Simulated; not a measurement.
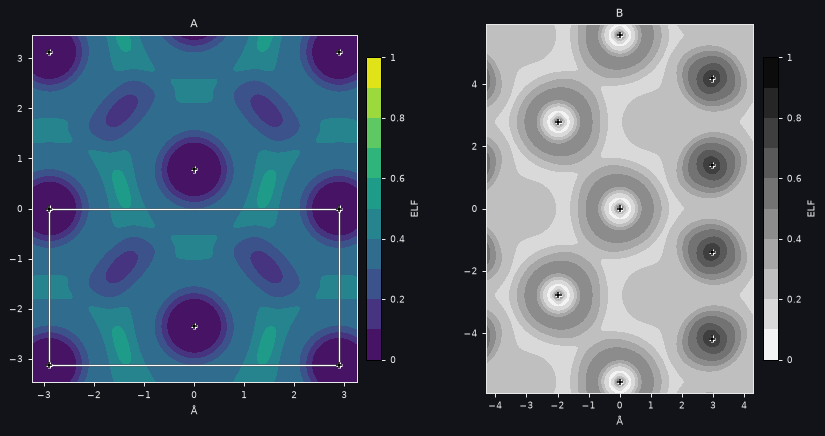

The ELF of 2 systems, each on a plane through atoms (crosses mark nuclei in the plane).

Method: DFT LDA, scalar-relativistic, plane waves, PAW.

System 1: Sn, the (100) plane of the conventional cell. Space group I4₁/amd.

```
CELL_PARAMETERS angstrom
5.78865 0.00000 0.00000
0.00000 5.78865 0.00000
0.00000 0.00000 3.12287
ATOMIC_POSITIONS crystal
Sn 0.00000 0.00000 0.00000
Sn 0.50000 0.50000 0.50000
Sn 0.00000 0.50000 0.25000
Sn 0.50000 0.00000 0.75000
```

System 2: BiAu$_{2}$, the (011) plane of the conventional cell. Space group Fd-3m.

```xyz
24
Lattice="7.8775 0.0000 0.0000 0.0000 7.8775 0.0000 0.0000 0.0000 7.8775" Properties=species:S:1:pos:R:3 pbc="T T T"
Bi    3.9387    0.0000    0.0000
Bi    0.0000    3.9387    0.0000
Bi    0.0000    0.0000    3.9387
Bi    3.9387    3.9387    3.9387
Bi    5.9081    1.9694    1.9694
Bi    1.9694    5.9081    1.9694
Bi    1.9694    1.9694    5.9081
Bi    5.9081    5.9081    5.9081
Au    0.9847    0.9847    0.9847
Au    4.9234    4.9234    0.9847
Au    4.9234    0.9847    4.9234
Au    0.9847    4.9234    4.9234
Au    0.9847    2.9541    2.9541
Au    4.9234    6.8928    2.9541
Au    4.9234    2.9541    6.8928
Au    0.9847    6.8928    6.8928
Au    2.9541    2.9541    0.9847
Au    6.8928    6.8928    0.9847
Au    6.8928    2.9541    4.9234
Au    2.9541    6.8928    4.9234
Au    2.9541    0.9847    2.9541
Au    6.8928    4.9234    2.9541
Au    6.8928    0.9847    6.8928
Au    2.9541    4.9234    6.8928
```

### Match each panel to its system.

Panel A is system 1, Sn: the plane holds Sn. Sn–Sn (3.00 Å): the ELF reaches about 0.55 near the midpoint. Panel B is system 2, BiAu$_{2}$: the plane holds Bi and Au. Au–Au (2.79 Å): the ELF is about 0.25 at the midpoint; no shared electron pair shows on this line.

Of two timed runs behind this (LDA cell relaxation; inputs of 2 to 6 atoms), the shorter took 83 s of wall time and the longer 93 s, on 1 to 2 threads of Arm Neoverse V2 or Intel Xeon at 2.5 GHz (Skylake/Cascade Lake). Launch command of the longer: `dft run input.yaml --threads 1 --pin off --max-ram 2560MiB --backend cpu --events-out ev --progress --plain --runs-dir out`. The hosts were shared, and the program was a development build.
